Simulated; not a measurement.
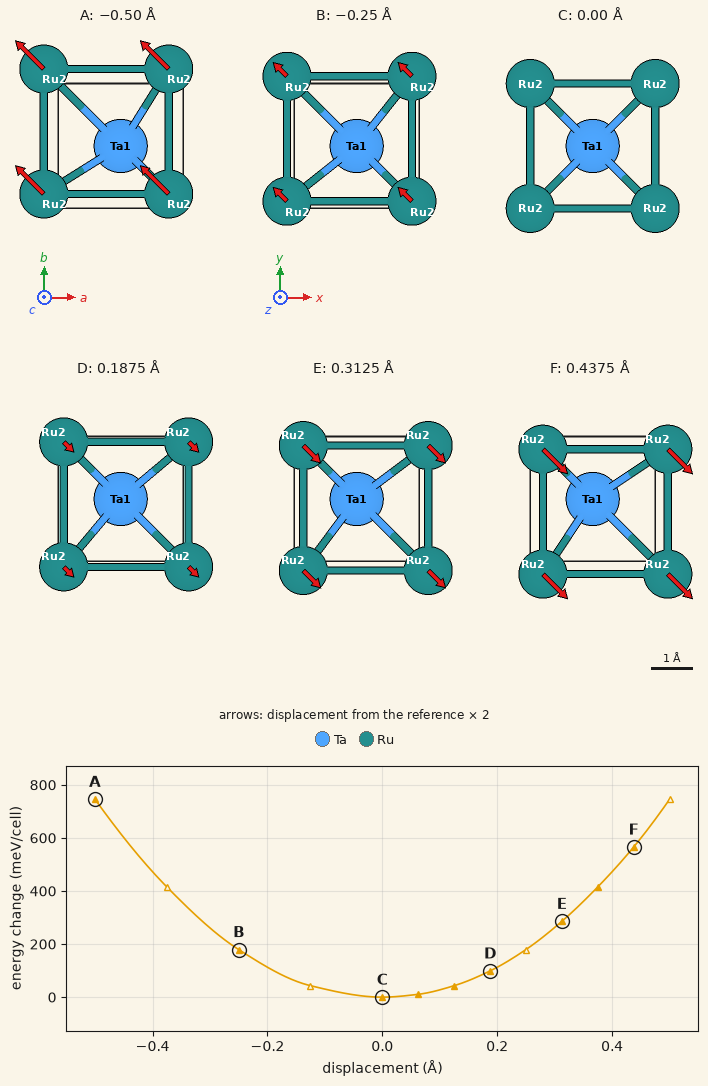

A crystal of TaRu (P4/mmm): the whole Ru sublattice is shifted rigidly, along Cartesian [1 -1 0], all else fixed. The lettered frames are marked on the plot. Hollow markers are points alike by symmetry, not computed again. Style: ball-and-stick. Shown: the cell of the calculation, along the c axis. Red arrows: displacements from the reference.

Computed with an electronic-structure code, DFT r2SCAN, scalar-relativistic, plane waves, PAW. Set-up: plane-wave cutoff 500 eV; k-point mesh 16 × 16 × 14; occupations gaussian; smearing width 0.15 eV; no spin polarisation. Energies (free energies at the smearing named) are counted from the cell as listed in its source, which wasn't relaxed.

### What does the scan show?

Of the computed points the lowest is at the displacement 0.00 Å, 0 meV/cell. At the ends of the scan the energy is 745 meV/cell (−0.50 Å) and 745 meV/cell (0.50 Å). A fit over the points gives a curvature at zero of about 5.5 eV/Å² per cell. The well is symmetric. At the highest point the shortest interatomic distance is 2.37 Å, against 2.74 Å in the reference. The distortion takes the space group from P4/mmm to Amm2.

Cost: 8 of the runs behind this (r2SCAN single point; inputs of 2 atoms) took 41 to 57 s of wall time each (median 45 s), on one thread of Intel Xeon Platinum 8488C (Sapphire Rapids). Launch command: `dft run input.yaml --threads 1 --pin off --max-ram 2560MiB --backend cpu --events-out ev --progress --plain --runs-dir out`. The hosts were shared with other jobs. The program was a development build.
